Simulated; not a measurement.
# Calculations on InP3

**1. Relaxation**

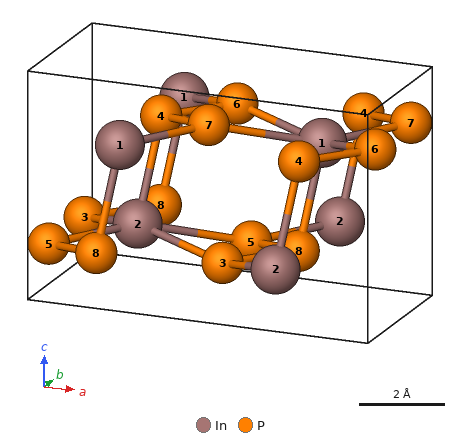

Starting structure of solid InP$_{3}$ (set up in C2/m). A ball-and-stick model of the conventional cell (2 times the calculation's cell), seen slightly off an axis. Lengths and directions refer to the drawn axes.

Case: biaxial strain in the a-b plane of +2.0 %; c and atoms relaxed.

Level of theory: DFT PBE, scalar-relativistic, plane waves, PAW.

Input file:
```yaml
crystal:
  lattice:
    - [3.8369388295, 2.2152576661, 3.4619287713]
    - [-3.8369388295, 2.2152576661, 3.4619287713]
    - [0.0, -4.2825900746, 3.3672727046]
  atoms:
    - { symbol: In, position: [0.2712526755, 0.2712526755, 0.2712526755] }
    - { symbol: In, position: [0.7287473245, 0.7287473245, 0.7287473245] }
    - { symbol: P, position: [0.7979911534, 0.2428931239, 0.7979911534] }
    - { symbol: P, position: [0.7979911534, 0.7979911534, 0.2428931239] }
    - { symbol: P, position: [0.2428931239, 0.7979911534, 0.7979911534] }
    - { symbol: P, position: [0.2020088466, 0.7571068761, 0.2020088466] }
    - { symbol: P, position: [0.7571068761, 0.2020088466, 0.2020088466] }
    - { symbol: P, position: [0.2020088466, 0.2020088466, 0.7571068761] }
basis:
  ecutwfc: 420
kpoints:
  mp_grid: { grid: [6, 6, 6] }
hamiltonian:
  xc: pbe
scf:
  occupations: { method: gaussian, width: 0.1 }
output:
  forces: true
  stress: true
  eigenvalues: true
relax:
  adjacent_minimum: "off"
  f_tol: 0.008
  max_steps: 40
  cell: { stress_tol: 0.015, fix: [a, b, gamma] }
```

Run as
```bash
dft run input.yaml --threads 2 --pin off --max-ram 5120MiB --backend cpu --events-out ev --progress --plain --runs-dir out
```

What does the optimiser find from here?

Answer. The largest moves relative to the cell, 0.052 Å, are those of In1 and In2. In2 goes along [−1 0 −2]. By element the largest moves are In 0.052 Å, P 0.040 Å. The volume changes by −0.4 %, with a unchanged at 8.220 Å, b unchanged at 7.674 Å, c 5.448 → 5.427 Å (−0.4 %). Near-neighbour distances that change, for instance: In1–P8 2.653 → 2.694 Å, P3–P8 2.264 → 2.226 Å, In1–P8 (another image) 2.912 → 2.883 Å, P3–P7 2.194 → 2.221 Å. Bond angles that change, for instance: In2–P4–In2 156.5° → 153.3°, P8–In1–P8 156.5° → 153.3°, P6–In1–P8 91.6° → 89.2°. The space group stays C2/m (No. 12). The energy falls by 5.7 meV per atom in 3 accepted moves (5 points after the start). Largest force component: 0.44 eV/Å at the start, 0.0026 eV/Å at the end. Pressure: −1.74 GPa at the start and −1.13 GPa at the end. The line search rejected the trial step at point 2 of the run, counted from 0. At 1 point the geometry stayed and the basis and grid were re-selected for the new cell (energy shift of less than 0.05 meV per atom at most each time).

History of the run:

| step | E − E(0), meV/atom | largest force component, eV/Å | pressure, GPa | volume, Å³/atom | note |
| --- | --- | --- | --- | --- | --- |
| 0 | 0.00 | 0.4350 | -1.74 | 21.377 |  |
| 1 | -4.46 | 0.1707 | -1.48 | 21.393 |  |
| 2 | -4.14 | 0.1085 | -0.81 | 21.161 | rejected |
| 3 | -5.66 | 0.0146 | -1.09 | 21.294 |  |
| 4 | -5.68 | 0.0026 | -1.13 | 21.297 |  |
| 5 | -5.66 | 0.0026 | -1.13 | 21.297 | same geometry, new basis |

After the run, drawn alike:

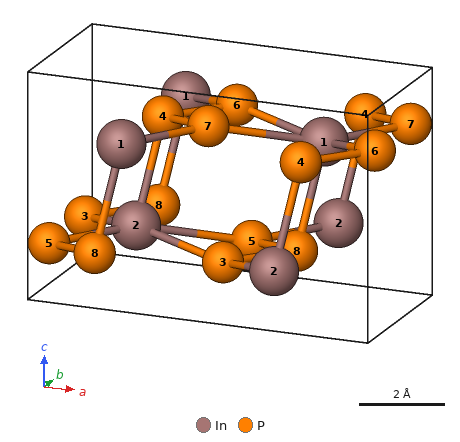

**2. Relaxation**

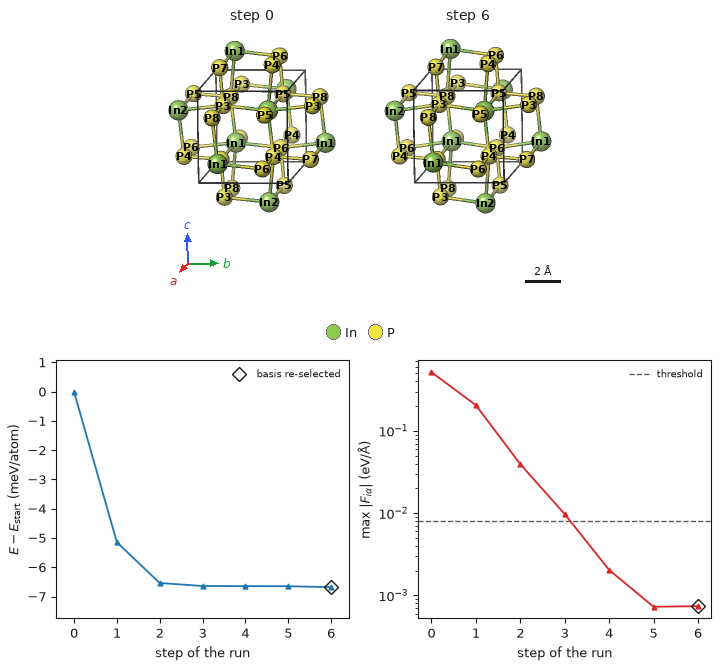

First and last geometry of a relaxation of solid InP3 (set up in C2/m), with the history of the run. Style: ball-and-stick. Shown: the cell of the calculation, slightly off an axis.

Case: biaxial strain in the a-b plane of -2.0 %; c and atoms relaxed.

Level of theory: DFT PBE, scalar-relativistic, plane waves, PAW.

Input
```yaml
crystal:
  lattice:
    - [3.6864706401, 2.1283848164, 3.3261668587]
    - [-3.6864706401, 2.1283848164, 3.3261668587]
    - [0.0, -4.4046948903, 3.4208229254]
  atoms:
    - { symbol: In, position: [0.2712526755, 0.2712526755, 0.2712526755] }
    - { symbol: In, position: [0.7287473245, 0.7287473245, 0.7287473245] }
    - { symbol: P, position: [0.7979911534, 0.2428931239, 0.7979911534] }
    - { symbol: P, position: [0.7979911534, 0.7979911534, 0.2428931239] }
    - { symbol: P, position: [0.2428931239, 0.7979911534, 0.7979911534] }
    - { symbol: P, position: [0.2020088466, 0.7571068761, 0.2020088466] }
    - { symbol: P, position: [0.7571068761, 0.2020088466, 0.2020088466] }
    - { symbol: P, position: [0.2020088466, 0.2020088466, 0.7571068761] }
basis:
  ecutwfc: 420
kpoints:
  mp_grid: { grid: [6, 6, 6] }
hamiltonian:
  xc: pbe
scf:
  occupations: { method: gaussian, width: 0.1 }
output:
  forces: true
  stress: true
  eigenvalues: true
relax:
  adjacent_minimum: "off"
  f_tol: 0.008
  max_steps: 40
  cell: { stress_tol: 0.015, fix: [a, b, gamma] }
```

Command:
```bash
dft run input.yaml --threads 2 --pin off --max-ram 5120MiB --backend cpu --events-out ev --progress --plain --runs-dir out
```

### Read the history and describe the run.

It converged. The largest moves relative to the cell, 0.067 Å, are those of In1 and In2. In2 goes along [1 1 −2]. By element the largest moves are In 0.067 Å, P 0.041 Å. The volume changes by +0.8 %, with a = b unchanged at 5.402 Å, c 5.577 → 5.621 Å (+0.8 %). Among the contacts that change: In1–P8 2.968 → 3.033 Å, In1–P8 (another image) 2.715 → 2.666 Å, P3–P8 2.177 → 2.217 Å, P3–P7 2.247 → 2.218 Å. Bond angles that change, for instance: P8–In1–P8 157.9° → 161.0°, In1–P8–In1 157.9° → 161.0°, P6–In1–P8 92.5° → 95.5°. The space group stays C2/m (No. 12). The energy falls by 6.7 meV per atom in 5 accepted moves (6 points after the start). Largest force component: 0.52 eV/Å at the start, 0.00074 eV/Å at the end. The pressure goes from 2.42 to 1.23 GPa. The SCF was repeated once at an unchanged geometry on a basis and grid sized afresh for the cell, which shifted the energy by less than 0.05 meV per atom at most.

**3. Series**

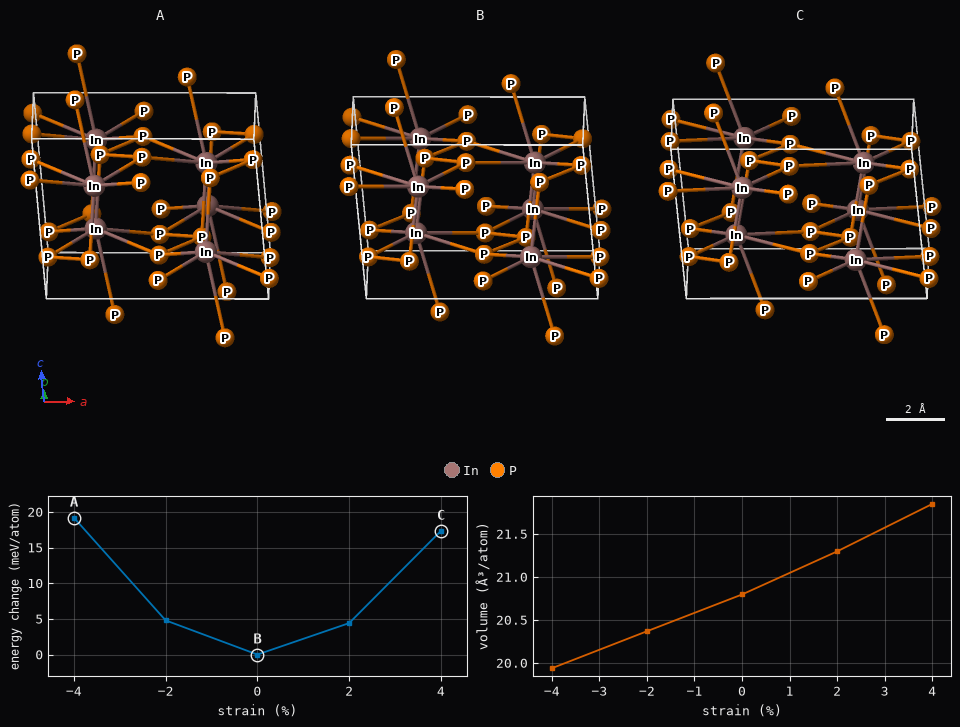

Members of a series of calculations on a crystal of InP3 (set up in R-3m), marked on the first curve. The picture is a ball-and-stick view of the conventional cell (2 times the calculation's cell), seen from a free direction. Lengths and directions refer to the drawn axes.

Level of theory: DFT PBE, scalar-relativistic, plane waves, PAW. Set-up: plane-wave cutoff 420 eV; k-point mesh 6 × 6 × 6; occupations gaussian; smearing width 0.1 eV; no spin polarisation.

> Which kind of strain is it, and how does the structure respond?

Biaxial strain in the a–b plane, c and atoms relaxed. A (strain −4.0 %): energy change 19.2 meV/atom, volume 19.94 Å³ per atom. B (strain 0.0 %): energy change 0.0 meV/atom, volume 20.80 Å³ per atom. C (strain 4.0 %): energy change 17.3 meV/atom, volume 21.85 Å³ per atom. The rest compares A with C. The volume changes by +9.6 %, with a 7.737 → 8.381 Å (+8.3 %), b 7.222 → 7.824 Å (+8.3 %), c 5.732 → 5.357 Å (−6.6 %), β 95.1° → 95.6°. Some distances before and after: In–P 3.139 → 2.850 Å, In–P 2.816 → 3.101 Å, In–P 2.641 → 2.699 to 2.741 Å.

Wall times with 8 atoms in the input, where recorded: PBE single point, 14 s; PBE cell relaxation (4 runs), 2.6 to 3 min each. They ran on 2 threads of Intel Xeon at 2.5 GHz (Skylake/Cascade Lake). This isn't a like-for-like benchmark. The hosts were shared, and the program was a development build.
